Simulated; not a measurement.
# ZrO2: what the fields show

Input file:

```
crystal:
  lattice:
    - [4.8677074977, 0.0, 0.0]
    - [0.0, 4.8677074977, 0.0]
    - [0.0, 0.0, 3.2587998175]
  atoms:
    - { symbol: Zr, position: [0.0, 0.0, 0.0] }
    - { symbol: Zr, position: [0.5, 0.5, 0.5] }
    - { symbol: O, position: [0.7031185608, 0.2968814392, 0.0] }
    - { symbol: O, position: [0.19440267, 0.19440267, 0.5] }
    - { symbol: O, position: [0.80559733, 0.80559733, 0.5] }
    - { symbol: O, position: [0.30559733, 0.69440267, 0.0] }
basis:
  ecutwfc: 500
kpoints:
  mp_grid: { grid: [6, 6, 8] }
hamiltonian:
  xc: r2scan
scf:
  occupations: { method: gaussian, width: 0.05 }
output:
  forces: true
  stress: true
  eigenvalues: true
  write_density: true
  write_potential: true
  elf: true
  volumetric_format: npy
```

Launched as:

```sh
dft run input.yaml --threads 2 --pin off --max-ram 5120MiB --backend cpu --events-out ev --progress --plain --runs-dir out
```

Below, planes, directions and counts refer to the conventional cell (a = 3.26 Å, b = 6.88 Å, c = 6.88 Å, α = 90.00°, β = 90.00°, γ = 90.00°).

Space group Amm2; a structure from a database of computed crystals, not necessarily the ambient phase; changed on purpose from its base cell (atom 3 (O) moved +0.060 A towards its neighbour atom 1 (Zr) at 2.104 A); not relaxed (largest force 1.2 eV/Å).

All numbers below come from DFT r2SCAN, scalar-relativistic, plane waves, PAW.

The density is the valence pseudo-density of a PAW calculation; it isn't the true density close to the nuclei.

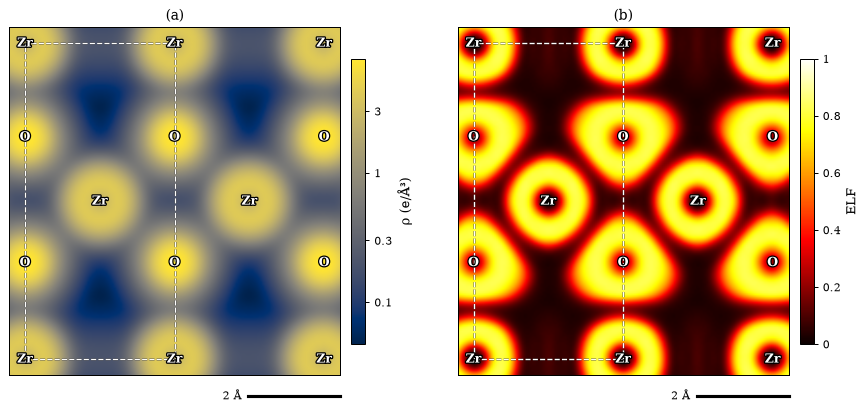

Figure 1. (a) valence charge density (pseudo); (b) ELF on the (010) plane of the conventional cell.

> What do the fields say about this system?

- Atoms in the plane: Zr and O.
- Zr–O (2.04 Å): the density is about 0.76 e/Å³ at the midpoint; the ELF peaks at about 0.80 in the valence shell of O, 0.6 Å from its nucleus, and drops to about 0.20 between the two atoms; no localised pair shows between them.
- Zr–O (2.10 Å): the density is about 0.65 e/Å³ at the midpoint; the ELF peaks at about 0.85 in the valence shell of O, 0.6 Å from its nucleus, and drops to about 0.20 between the two atoms: no shared electron pair shows on this line.
- Zr–O (2.15 Å): ρ is about 0.6 e/Å³ halfway; the ELF peaks at about 0.80 in the valence shell of O, 0.6 Å from its nucleus, and drops to about 0.20 between the two atoms; no localised pair shows between them.
- Between the atoms the lowest density in this plane is 0.05 e/Å³.
- The features right at Zr lie inside the PAW spheres, where the map follows smoothed inner orbitals and isn't to be read closely.

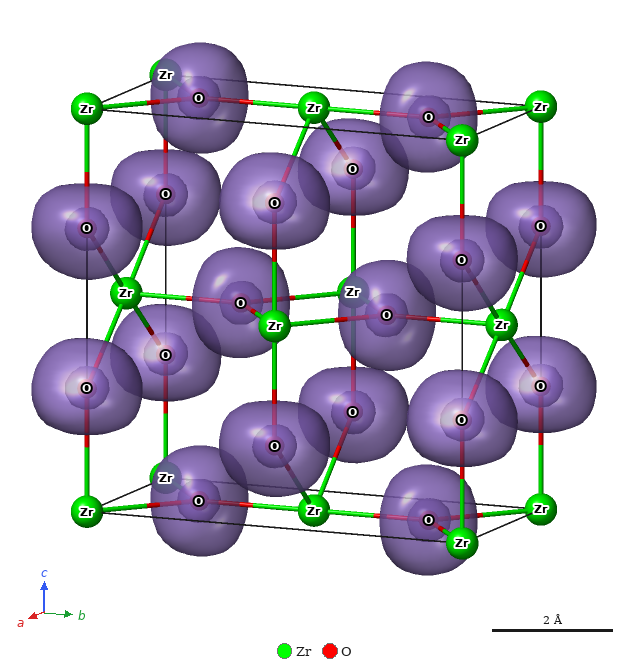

Figure 2. Isosurface of the ELF at 0.7 (purple), seen slightly off an axis. Only the valence region is drawn (cores and ρ < 0.01 e/Å³ removed). Sticks mark near contacts.

> What do the ELF domains correspond to?

At this value the surface marks out eight regions wrapped around O (the valence shell of each), counted in one cell of 12 atoms. Regions shared between cells count once.

> Does the calculation make it a metal, or give it a gap?

It is gapped, with a Kohn–Sham gap of 4.0 eV at the computed k-points, an upper bound to the gap of this method.

The r2SCAN single point behind this (6 atoms in its input) took 23 s on 2 threads of Arm Neoverse V1, with a peak memory of 0.5 GiB. The host was shared, and the program was a development build.
